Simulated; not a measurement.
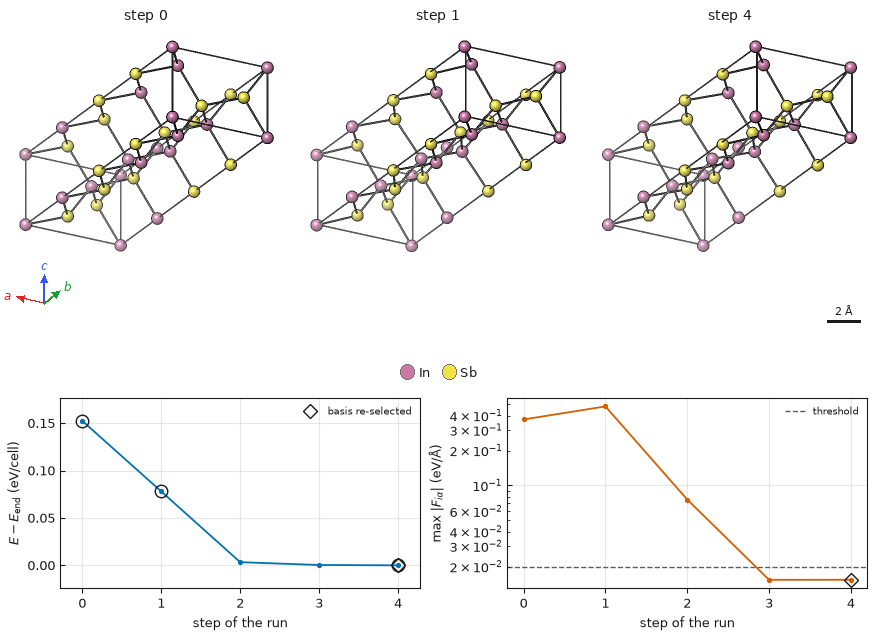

Frames of a relaxation of an interface cell of composition InSb, marked on the history of the run. The picture is a ball-and-stick view of the cell of the calculation, reduced to other axes, seen from a free direction. Lengths and directions refer to the drawn axes.

Case: antiphase boundary on (1 1 0), species swapped.

The calculation used an electronic-structure code, DFT PBE, scalar-relativistic, plane waves, PAW.

Input file:
```yaml
crystal:
  lattice:
    - [4.6915474106, 0.0, 0.0]
    - [0.0, 6.6348499766, 0.0]
    - [0.0, 0.0, 18.7661896424]
  atoms:
    - { symbol: In, position: [0.0, 0.0, 0.0] }
    - { symbol: Sb, position: [0.0, 0.75, 0.125] }
    - { symbol: In, position: [0.5, 0.5, 0.125] }
    - { symbol: Sb, position: [0.5, 0.25, 0.25] }
    - { symbol: In, position: [1.0, 0.0, 0.25] }
    - { symbol: Sb, position: [0.0, 0.75, 0.375] }
    - { symbol: In, position: [0.5, 0.5, 0.375] }
    - { symbol: In, position: [0.5, 0.25, 0.5] }
    - { symbol: Sb, position: [1.0, 0.0, 0.5] }
    - { symbol: In, position: [0.0, 0.75, 0.625] }
    - { symbol: Sb, position: [0.5, 0.5, 0.625] }
    - { symbol: In, position: [0.5, 0.25, 0.75] }
    - { symbol: Sb, position: [1.0, 0.0, 0.75] }
    - { symbol: In, position: [0.0, 0.75, 0.875] }
    - { symbol: Sb, position: [0.5, 0.5, 0.875] }
    - { symbol: Sb, position: [0.5, 0.25, 0.0] }
basis:
  ecutwfc: 420
kpoints:
  mp_grid: { grid: [8, 6, 2] }
hamiltonian:
  xc: pbe
scf:
  occupations: { method: gaussian, width: 0.1 }
output:
  forces: true
  stress: true
  eigenvalues: true
  populations: true
  write_density: true
  write_potential: true
  elf: true
  volumetric_format: npy
relax:
  adjacent_minimum: "off"
  f_tol: 0.02
  max_steps: 45
  cell: { fix: [a, b, alpha, beta, gamma], stress_tol: 0.1 }
```

Command:
```bash
dft run input.yaml --threads 2 --pin off --max-ram 5120MiB --backend cpu --events-out ev --progress --plain --runs-dir out
```

> What happens along the run?

After 3 accepted moves (4 points after the start) the energy has fallen by 0.152 eV per cell of the calculation. The largest force component goes from 0.37 to 0.015 eV/Å. Pressure: 0.43 GPa at the start and 0.15 GPa at the end. The SCF was repeated once at an unchanged geometry on a basis and grid sized afresh for the cell, which shifted the energy by 0.4 meV per cell of the calculation at most. The largest moves relative to the cell, 0.21 Å, are those of In3, In5, In10 and In12. In3 goes along +a. By element the largest moves are In 0.21 Å, Sb 0.21 Å. The drawn cell changes as follows: a unchanged at 6.635 Å, b 18.766 → 18.835 Å (+0.4 %), c unchanged at 4.692 Å; the volume changes by +0.4 %. Among the contacts that change: In1–In14 2.873 → 2.829 Å, In12–Sb15 2.873 → 2.903 Å, In1–Sb2 2.873 → 2.882 Å, Sb15–Sb16 2.873 → 2.866 Å. Bond angles that change, for instance: In7–Sb6–Sb9 109.5° → 105.5°, In14–In1–Sb16 109.5° → 113.4°, Sb2–In1–Sb16 109.5° → 105.7°. Cost: 3.6 min on 2 threads of AMD EPYC 9B45 (Zen 5), on a shared host, peak memory 2.5 GiB. Energy changes below include the shifts from bases selected anew. From step 0 to 1: Sb atoms move most (0.19 Å), volume +0.8 %, energy −74.4 meV per cell of the calculation. From step 1 to 4: In atoms move most (0.05 Å), volume −0.4 %, energy −78.0 meV per cell of the calculation.
